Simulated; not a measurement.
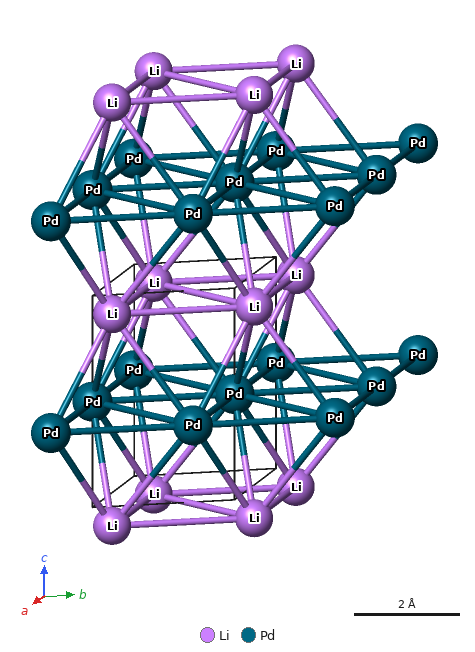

The starting point is a crystal of LiPd (set up in P-6m2). A ball-and-stick model of the cell of the calculation, repeated 2 × 2 × 2 with one cell outlined, seen slightly off an axis.

Level of theory: DFT PBE, scalar-relativistic, plane waves, PAW. (plane-wave cutoff 420 eV; k-point mesh 18 × 18 × 10; occupations gaussian; smearing width 0.1 eV; no spin polarisation)

Change: Equal strain along all axes, +3.0 %, is applied. Symmetry leaves the atoms no freedom, so this is a single point.

The input:
```yaml
crystal:
  lattice:
    - [2.8822024731, 0.0, 0.0]
    - [-1.4411012365, 2.4960605605, 0.0]
    - [0.0, 0.0, 4.2873074291]
  atoms:
    - { symbol: Li, position: [0.6666666667, 0.3333333333, 0.0] }
    - { symbol: Pd, position: [0.0, 0.0, 0.5] }
basis:
  ecutwfc: 420
kpoints:
  mp_grid: { grid: [18, 18, 10] }
hamiltonian:
  xc: pbe
scf:
  occupations: { method: gaussian, width: 0.1 }
output:
  forces: true
  stress: true
  eigenvalues: true
```

Predict the response.

Answer. It costs 25.7 meV per atom. The pressure goes from 0.0 to −5.8 GPa. The principal stresses (compression positive) are −4.8 GPa along c and −6.3 GPa across it. All forces vanish by symmetry. Both are metals. Near-neighbour distances before and after: Li–Li 2.798 → 2.882 Å, Pd–Pd 2.798 → 2.882 Å, Li–Pd 2.635 → 2.714 Å. The space group stays P-6m2 (No. 187).

The changed structure in the same view:

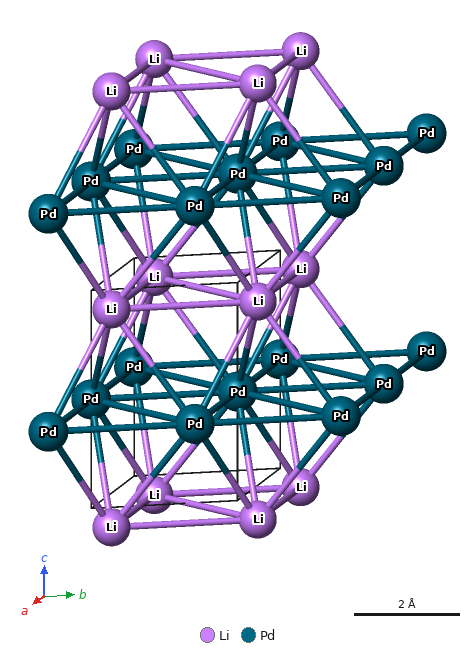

Cost: of two of the runs behind this (PBE single point; inputs of 2 atoms), the shorter took 3.3 s of wall time and the longer 9.1 s, on one thread (processor not recorded). The program was a development build.
